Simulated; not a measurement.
## Single-point calculation of Al₃Pt₂ (part 1 of 2)

The run: single-point calculation of Al₃Pt₂ (slab, 10 atoms in the cell). Method and program: DFT, PBE, plane waves, PAW, spin-polarised.

The structure derives from a Materials Project entry. Some settings of this run were made unusual or wrong on purpose. Figures and captions count atoms from 1; the log counts them from 0 in places.

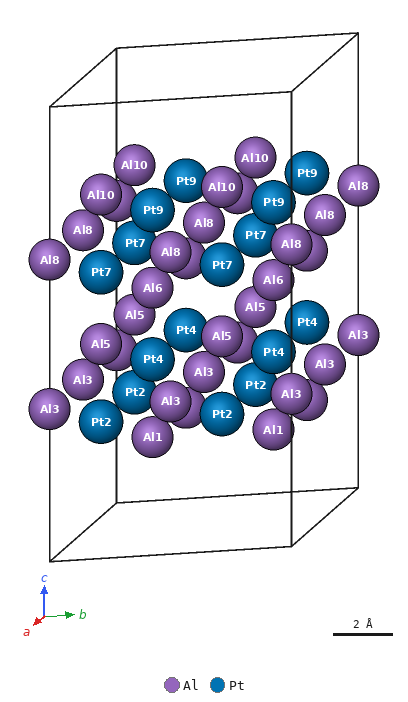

**Figure 1.** The structure (spheres-only view of the 2 × 2 repeat of the cell, with the vacuum cut short, seen slightly off an axis; atoms are numbered from 1 in the order of the input).

Input file:
```yaml
crystal:
  lattice:
    - [4.2417542108, 0.0, 0.0]
    - [-2.1208771054, 3.6734669032, 0.0]
    - [0.0, 0.0, 23.9260606815]
  atoms:
    - { symbol: Al, position: [0.3333333333, 0.6666666667, 0.3134657268] }
    - { symbol: Pt, position: [0.6666666667, 0.3333333333, 0.3541824764] }
    - { symbol: Al, position: [0.0, 0.0, 0.3906723229] }
    - { symbol: Pt, position: [0.3333333333, 0.6666666667, 0.4271621693] }
    - { symbol: Al, position: [0.6666666667, 0.3333333333, 0.4678789189] }
    - { symbol: Al, position: [0.3333333333, 0.6666666667, 0.5321210811] }
    - { symbol: Pt, position: [0.6666666667, 0.3333333333, 0.5728378307] }
    - { symbol: Al, position: [0.0, 0.0, 0.6093276771] }
    - { symbol: Pt, position: [0.3333333333, 0.6666666667, 0.6458175236] }
    - { symbol: Al, position: [0.6666666667, 0.3333333333, 0.6865342732] }
basis:
  ecutwfc: 420
kpoints:
  mp_grid: { grid: [9, 9, 1] }
hamiltonian:
  xc: pbe
scf:
  occupations: { method: gaussian, width: 0.1 }
  max_iter: 75
output:
  forces: true
  eigenvalues: true
efield:
  axis: 3
  dipole_correction: true
  ramp_width: 0.04
magnetization:
  spin_polarized: true
  initial_magnetization: 7
```

Launched with:
```bash
dft run input.yaml --threads 2 --pin off --max-ram 5632MiB --backend cpu --events-out ev --progress --plain --runs-dir out
```

Output:
```
Engine: dft, aarch64-unknown-linux-gnu
Pseudopotentials: kind: paw
Pseudopotential: Al, paw, valence charge 3, recommended cutoff 420 eV (normal), Al.paw
Pseudopotential: Pt, paw, valence charge 18, recommended cutoff 420 eV (normal), Pt.paw
Functional definition: PBE
  parameter kappa = 0.804
  parameter beta = 0.06672455060314922
  exchange = pbe_x(kappa = kappa, mu = beta*pi^2/3)
  correlation = pbe_c(beta = beta)
Crystal: 10 atoms, lattice volume = 372.815 Å³
Basis set: ecut = 420 eV, 7285 PW (Γ), exchange–correlation on 60×60×320 points (8 copies of the dense FFT grid, shifted against one another)
Bands: 59, of which v1, the nominal top of the filled ones, is band 45 counted from 1 (44 counted from 0)
Symmetry: 6 space group operations
k-points: 12 of 81 (time reversal used)
Non-local potential: Al, projectors of the file, l = 0: 2, l = 1: 2, l = 2: 1
Non-local potential: Pt, projectors of the file, l = 0: 3, l = 1: 2, l = 2: 2, l = 3: 1
PAW form: soft (Blöchl's): semilocal exchange-correlation on the pseudo side does not see the compensation charge
PAW one-centre angular grid: Al, 110 points (default); XC on 64 Gauss nodes
PAW one-centre angular grid: Pt, 590 points (default); XC on 64 Gauss nodes
Initial density: superposition of atomic densities (neutral atoms: chi_scale 0, normalization atom)
Starting moments: Σ|m| = 7 μB on 10 of 10 sites
Initial wavefunctions: pseudopotential atomic-orbital guess
Functional: x = pbe(κ = 0.804, μ = 0.2195149727645171), c = pbe(β = 0.06672455060314922)
SCF iter   1: F=—  HF=-53314.907669 eV  |F-HF|=—  |Δ(HF+E_count)|=         —  Δρ=2.21e-2 (↑2.21e-2 ↓1.74e-2)  dr2=6.70e0  dr2_m=1.45e-1  M=7.000 μB ∫|m|=7.000 μB  β_m=1.00  ethr=3.10e-3  p=0.000 e·Å  D=8.01e-14 V/Å  ΔV_dip=-0.00 eV  dr2_dipole=5.55e-9  V_vac-E_F(+/−)=3.95/3.95 eV  ⟨swp⟩=11.7  Hψ=7653  notcnv=0  defer=3
Mixer restart at iter 1: flushing history
efield: sawtooth ramp at fractional position 0.9800 (placed from the atoms, in the widest stretch of the axis that holds none; the zero of the levels goes with the place), width 0.0400; the density the first Hamiltonian is built on has a dipole p = 0.000 e·Å; the dipole correction subtracts the counter field D = 8.01e-14 V/Å, which shifts the + side's vacuum level by -0.00 eV against the − side's; the planar-averaged density in the ramp window peaks in size at 9.9e-7 e/Å³
preconditioner: auto → Resta (q_TF=auto, 2.153 Å⁻¹)  ε∞=4.7  [insulator: Δε(μ)=0.169 eV  Ē_g=7.634 eV  σ=0.100 eV  W_gap=0.55  n_scr=70 (ndim 8)  ℏωp=14.6 eV  f_vac=0.485  D(μ)=2.65/eV (n_scr^D=8)  ε∞_Penn≈4.7  vacuum switching on, ρ_ref=4.2e-3 e/Å³]
spin=Collinear: Resta preconditioning applied to the charge; magnetization (m = ρ↑ − ρ↓) channel mixes plain (no charge-response kernel on spin).
SCF iter   2: F=—  HF=-53322.233131 eV  |F-HF|=—  |Δ(HF+E_count)|=         —  Δρ=2.39e-2 (↑2.39e-2 ↓1.74e-2)  dr2=3.60e0  dr2_m=9.50e-1  M=0.383 μB ∫|m|=0.890 μB  β_m=0.32  ethr=3.10e-3  p=0.000 e·Å  D=6.27e-6 V/Å  ΔV_dip=-0.00 eV  dr2_dipole=8.64e-9  V_vac-E_F(+/−)=5.45/5.45 eV  ⟨swp⟩=2.3  Hψ=2351  notcnv=0  defer=139
Mixer restart at iter 2: flushing history
density mixer auto → broyden: gapped, with many states about μ (density of states about μ 0.52 of a free-electron gas's, 70 screened modes)
SCF iter   3: F=—  HF=-53323.024478 eV  |F-HF|=—  |Δ(HF+E_count)|=   7.91e-1  Δρ=1.58e-2 (↑1.58e-2 ↓1.26e-2)  dr2=1.61e0  dr2_m=4.34e-1  M=0.287 μB ∫|m|=0.686 μB  β_m=0.33  ethr=3.10e-3  p=0.000 e·Å  D=1.67e-6 V/Å  ΔV_dip=-0.00 eV  dr2_dipole=4.44e-9  V_vac-E_F(+/−)=4.98/4.98 eV  ⟨swp⟩=2.0  Hψ=1596  notcnv=0  defer=139  κ⁻¹=1.0e0(r=1)
SCF iter   4: F=—  HF=-53323.973806 eV  |F-HF|=—  |Δ(HF+E_count)|=   9.49e-1  Δρ=4.17e-3 (↑3.58e-3 ↓4.17e-3)  dr2=2.09e-1  dr2_m=1.62e-2  M=0.107 μB ∫|m|=0.276 μB  β_m=0.34  ethr=1.79e-3  p=0.000 e·Å  D=1.87e-5 V/Å  ΔV_dip=-0.00 eV  dr2_dipole=1.03e-7  V_vac-E_F(+/−)=4.24/4.24 eV  ⟨swp⟩=2.8  Hψ=2298  notcnv=0  defer=163  κ⁻¹=1.7e-2(r=2)
SCF iter   5: F=—  HF=-53323.999769 eV  |F-HF|=—  |Δ(HF+E_count)|=   2.60e-2  Δρ=2.02e-3 (↑1.60e-3 ↓2.02e-3)  dr2=4.65e-2  dr2_m=2.66e-3  M=0.046 μB ∫|m|=0.135 μB  β_m=0.30  ethr=2.32e-4  p=-0.000 e·Å  D=-2.02e-5 V/Å  ΔV_dip=0.00 eV  dr2_dipole=6.76e-7  V_vac-E_F(+/−)=4.13/4.13 eV  ⟨swp⟩=2.5  Hψ=2366  notcnv=0  defer=164  κ⁻¹=7.1e-3(r=3)
SCF iter   6: F=—  HF=-53324.023736 eV  |F-HF|=—  |Δ(HF+E_count)|=   2.40e-2  Δρ=1.28e-3 (↑1.11e-3 ↓1.28e-3)  dr2=1.12e-2  dr2_m=2.81e-3  M=0.002 μB ∫|m|=0.051 μB  β_m=0.69  ethr=5.16e-5  p=0.000 e·Å  D=3.84e-5 V/Å  ΔV_dip=-0.00 eV  dr2_dipole=1.07e-6  V_vac-E_F(+/−)=4.01/4.01 eV  ⟨swp⟩=2.2  Hψ=1964  notcnv=0  defer=171  κ⁻¹=1.1e-3(r=4)
SCF iter   7: F=—  HF=-53324.030888 eV  |F-HF|=—  |Δ(HF+E_count)|=   7.15e-3  Δρ=4.10e-4 (↑2.74e-4 ↓4.10e-4)  dr2=3.01e-3  dr2_m=6.08e-5  M=-0.003 μB ∫|m|=0.005 μB  β_m=0.30  ethr=1.25e-5  p=-0.000 e·Å  D=-1.65e-4 V/Å  ΔV_dip=0.00 eV  dr2_dipole=2.49e-5  V_vac-E_F(+/−)=3.96/3.95 eV  ⟨swp⟩=2.2  Hψ=2159  notcnv=0  defer=173  κ⁻¹=8.9e-5(r=5)
SCF iter   8: F=—  HF=-53324.031363 eV  |F-HF|=—  |Δ(HF+E_count)|=   4.75e-4  Δρ=1.59e-4 (↑1.59e-4 ↓1.51e-4)  dr2=7.40e-4  dr2_m=1.96e-5  M=-0.004 μB ∫|m|=0.012 μB  β_m=0.30  ethr=3.35e-6  p=0.001 e·Å  D=2.60e-4 V/Å  ΔV_dip=-0.01 eV  dr2_dipole=6.21e-5  V_vac-E_F(+/−)=3.92/3.93 eV  ⟨swp⟩=2.0  Hψ=1941  notcnv=0  defer=173  κ⁻¹=8.6e-5(r=6)
SCF iter   9: F=—  HF=-53324.031560 eV  |F-HF|=—  |Δ(HF+E_count)|=   1.98e-4  Δρ=1.70e-4 (↑1.41e-4 ↓1.70e-4)  dr2=4.32e-4  dr2_m=2.90e-5  M=-0.003 μB ∫|m|=0.015 μB  β_m=0.30  ethr=8.22e-7  p=-0.000 e·Å  D=-1.19e-4 V/Å  ΔV_dip=0.00 eV  dr2_dipole=1.30e-5  V_vac-E_F(+/−)=3.90/3.90 eV  ⟨swp⟩=2.0  Hψ=2016  notcnv=0  defer=173  κ⁻¹=2.4e-5(r=7)
SCF iter  10: F=—  HF=-53324.031945 eV  |F-HF|=—  |Δ(HF+E_count)|=   3.85e-4  Δρ=7.35e-5 (↑7.35e-5 ↓6.56e-5)  dr2=8.92e-5  dr2_m=6.68e-6  M=-0.002 μB ∫|m|=0.008 μB  β_m=0.30  ethr=4.80e-7  p=0.000 e·Å  D=1.36e-5 V/Å  ΔV_dip=-0.00 eV  dr2_dipole=1.59e-7  V_vac-E_F(+/−)=3.88/3.88 eV  ⟨swp⟩=2.0  Hψ=1931  notcnv=0  defer=173  κ⁻¹=7.0e-6(r=8)
SCF iter  11: F=—  HF=-53324.032029 eV  |F-HF|=—  |Δ(HF+E_count)|=   8.37e-5  Δρ=6.06e-5 (↑6.06e-5 ↓3.65e-5)  dr2=2.93e-5  dr2_m=4.03e-6  M=0.000 μB ∫|m|=0.003 μB  β_m=0.30  ethr=9.92e-8  p=-0.000 e·Å  D=-2.30e-6 V/Å  ΔV_dip=0.00 eV  dr2_dipole=5.59e-9  V_vac-E_F(+/−)=3.86/3.86 eV  ⟨swp⟩=2.2  Hψ=2107  notcnv=0  defer=173  κ⁻¹=3.0e-6(r=8)
SCF iter  12: F=—  HF=-53324.032033 eV  |F-HF|=—  |Δ(HF+E_count)|=   4.54e-6  Δρ=1.51e-5 (↑1.18e-5 ↓1.51e-5)  dr2=1.58e-6  dr2_m=2.55e-7  M=0.000 μB ∫|m|=0.001 μB  β_m=0.32  ethr=3.25e-8  p=-0.000 e·Å  D=-1.18e-7 V/Å  ΔV_dip=0.00 eV  dr2_dipole=1.20e-11  V_vac-E_F(+/−)=3.86/3.86 eV  ⟨swp⟩=2.2  Hψ=2185  notcnv=0  defer=173  κ⁻¹=8.8e-7(r=8)
SCF iter  13: F=—  HF=-53324.032034 eV  |F-HF|=—  |Δ(HF+E_count)|=   3.91e-7  Δρ=1.22e-5 (↑7.93e-6 ↓1.22e-5)  dr2=1.15e-6  dr2_m=1.10e-7  M=0.000 μB ∫|m|=0.001 μB  β_m=0.37  ethr=1.75e-9  p=0.000 e·Å  D=5.29e-7 V/Å  ΔV_dip=-0.00 eV  dr2_dipole=2.18e-10  V_vac-E_F(+/−)=3.86/3.86 eV  ⟨swp⟩=2.4  Hψ=2221  notcnv=0  defer=173  κ⁻¹=2.0e-5(r=8)
SCF iter  14: F=—  HF=-53324.032035 eV  |F-HF|=—  |Δ(HF+E_count)|=   1.33e-6  Δρ=2.85e-6 (↑2.09e-6 ↓2.85e-6)  dr2=8.86e-8  dr2_m=6.33e-9  M=0.000 μB ∫|m|=0.000 μB  β_m=0.34  ethr=1.27e-9  p=0.000 e·Å  D=1.44e-8 V/Å  ΔV_dip=-0.00 eV  dr2_dipole=5.07e-13  V_vac-E_F(+/−)=3.86/3.86 eV  ⟨swp⟩=2.0  Hψ=2088  notcnv=0  defer=173  κ⁻¹=8.1e-6(r=8)
SCF iter  15: F=—  HF=-53324.032035 eV  |F-HF|=—  |Δ(HF+E_count)|=   6.74e-8  Δρ=1.78e-6 (↑1.39e-6 ↓1.78e-6)  dr2=2.73e-8  dr2_m=3.24e-9  M=0.000 μB ∫|m|=0.000 μB  β_m=0.34  ethr=9.85e-11  p=0.000 e·Å  D=4.10e-9 V/Å  ΔV_dip=-0.00 eV  dr2_dipole=9.00e-15  V_vac-E_F(+/−)=3.86/3.86 eV  ⟨swp⟩=2.0  Hψ=2084  notcnv=0  defer=173  κ⁻¹=4.7e-6(r=8)
SCF iter  16: F=—  HF=-53324.032035 eV  |F-HF|=—  |Δ(HF+E_count)|=   1.95e-8  Δρ=8.98e-7 (↑8.05e-7 ↓8.98e-7)  dr2=7.66e-9  dr2_m=6.45e-10  M=0.000 μB ∫|m|=0.000 μB  β_m=0.31  ethr=3.04e-11  p=-0.000 e·Å  D=-1.12e-8 V/Å  ΔV_dip=0.00 eV  dr2_dipole=1.25e-13  V_vac-E_F(+/−)=3.86/3.86 eV  ⟨swp⟩=2.0  Hψ=2092  notcnv=0  defer=173  κ⁻¹=3.2e-6(r=8)
SCF iter  17: F=-53324.032035 eV  HF=-53324.032035 eV  |F-HF|=4.15e-10  |Δ(HF+E_count)|=   3.25e-9  Δρ=2.95e-7 (↑2.50e-7 ↓2.95e-7)  dr2=1.84e-9  dr2_m=2.33e-11  M=0.000 μB ∫|m|=0.000 μB  ethr=8.51e-12  p=-0.000 e·Å  D=-1.53e-7 V/Å  ΔV_dip=0.00 eV  dr2_dipole=2.63e-11  V_vac-E_F(+/−)=3.86/3.86 eV  ⟨swp⟩=15.7  Hψ=6810  notcnv=0
SCF 1 converged in 17 iterations: F = -53324.032035 eV  dr2 = 1.84e-9
  greatest PAW one-centre occupation: 1.000 electrons in one spin orbital (limit 2), on the Pt atom at site 3 (counted from 0), in its partial waves of l = 0
```

Of two timed runs behind this (inputs of 10 atoms), the shorter took 15 s of wall time and the longer 39 s, on 2 threads of Arm Neoverse V2. Of these: PBE single point, 15 s. The hosts were shared, so the times are rough. The program was a development build.
